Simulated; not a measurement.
# MoSe$_{2}$: what the fields show

```
Mo Se
1.0
     3.17828    0.00000    0.00000
    -1.58914    2.75247    0.00000
     0.00000    0.00000   23.96965
Mo Se
4 8
Direct
  0.33333 0.66667 0.12499
  0.33333 0.66667 0.62500
  0.66667 0.33333 0.37500
  0.66667 0.33333 0.87501
  0.66667 0.33333 0.05510
  0.66667 0.33333 0.55509
  0.33333 0.66667 0.30509
  0.33333 0.66667 0.80511
  0.66667 0.33333 0.19489
  0.66667 0.33333 0.69491
  0.33333 0.66667 0.44491
  0.33333 0.66667 0.94490
```

Space group P6₃/mmc; a structure from a database of computed crystals, not necessarily the ambient phase; computed pressure about 10 GPa in this cell.

These are results of Kohn-Sham DFT of a periodic cell, PBEsol, built-in PAW, not measurements.

The density is the valence pseudo-density of a PAW calculation; it isn't the true density close to the nuclei.

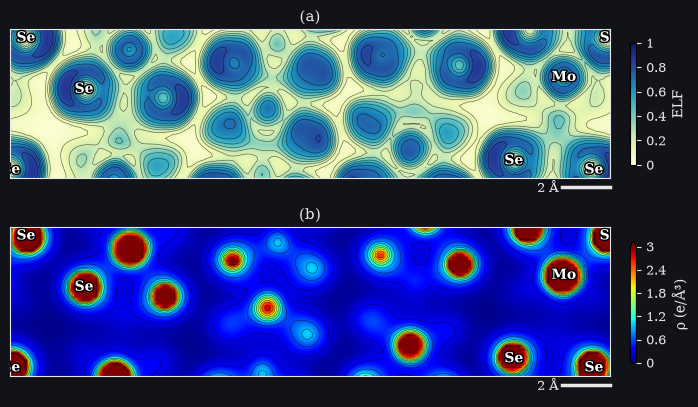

Figure 1. (a) electron localisation function; (b) valence electron density on the (111) plane of the calculation cell.

Question: What do the fields say about this system?

Answer: The plane passes through Mo and Se nuclei.
Atoms just off the plane (Mo, 0.3 Å away and Se, 0.4 Å away) can leave unmarked features too.
Mo–Se (2.48 Å): ρ at the midpoint is about 0.57 e/Å³; the ELF is about 0.50 at the midpoint.
Between the atoms the lowest density in this plane is 0.03 e/Å³.
The features right at Mo lie inside the PAW spheres, where the map follows smoothed inner orbitals and isn't to be read closely.

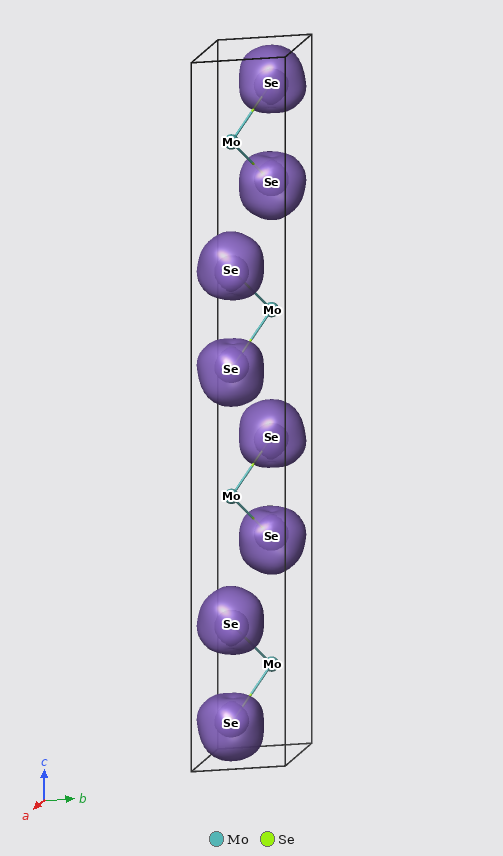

Figure 2. Isosurface of the electron localisation function at 0.65 (purple), seen slightly off an axis. Only the valence region is drawn (cores and ρ < 0.01 e/Å³ removed). Sticks mark near contacts.

Question: Where are the electrons localised?

Answer: The surface consists of eight regions wrapped around Se (the valence shell of each), counted in one cell of 12 atoms. Regions shared between cells count once.

Question: Metal or insulator at this level of theory?

Answer: It is gapped, with a Kohn–Sham gap of 0.58 eV on the k-point mesh, an upper bound to the gap of this method.

Timing: the PBEsol cell relaxation behind this (12 atoms in its input) took 3.3 min of wall time on 4 threads of Arm Neoverse V2, with a peak memory of 1.2 GiB. The command was `dft run input.yaml --threads 4 --pin off --max-ram 11264MiB --backend cpu --events-out ev --progress --plain --runs-dir out`. The host was shared, and the program was a development build.
